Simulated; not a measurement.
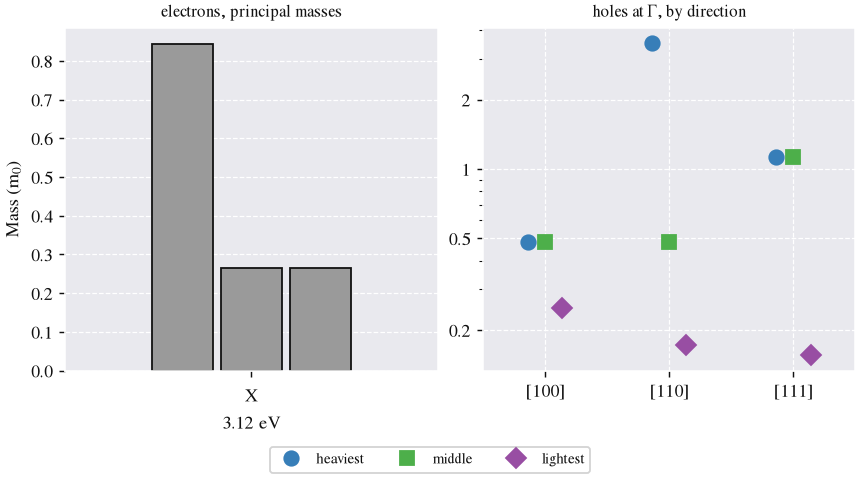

Effective masses at the band extrema of zincblende BeSe, space group F-43m, 2 atoms in the primitive cell, in a cell relaxed beforehand (cubic a = 5.162 Å), in units of the free-electron mass, from finite differences of the levels. Left, the three principal masses of each conduction valley, with its energy above the valence top; right, the masses of the bands that meet at the valence top.

Method: r2SCAN, built-in PAW set, no spin polarisation, no spin-orbit coupling, 8×8×8 k mesh, 500 eV cutoff.

> What are the masses of the lowest valley?

It lies at X, 3.12 eV above the valence top, with one mass of 0.844 and two of 0.265. Its 3 equivalent valleys give a density-of-states mass N^(2/3) (m1 m2 m3)^(1/3) = 0.812, and averaged over them a conductivity mass 3/(1/m1 + 1/m2 + 1/m3) = 0.344.

> How do the hole masses depend on direction?

Along [100] 0.481, 0.481 and 0.249; along [110] 3.52, 0.481 and 0.172; along [111] 1.13, 1.13 and 0.156.

Spin-orbit coupling is left out, which matters for Se. The PAW data sets were made with another functional. LDA, GGA and most meta-GGA functionals understate gaps. Without spin-orbit coupling the bands that meet at the top aren't the heavy and light holes of experiment. An understated gap makes light masses too light.

A run of the calculation behind this (2 atoms in its input, 3 SCF iterations) took 3.5 s of wall time on one thread of Intel Xeon Platinum 8488C (Sapphire Rapids), with a peak memory of 0.39 GiB. The command was `dft run input.yaml --threads 1 --pin off --max-ram 3072MiB --backend cpu --events-out ev --progress --plain --runs-dir out`. The host was shared with other jobs. The program was a development build.
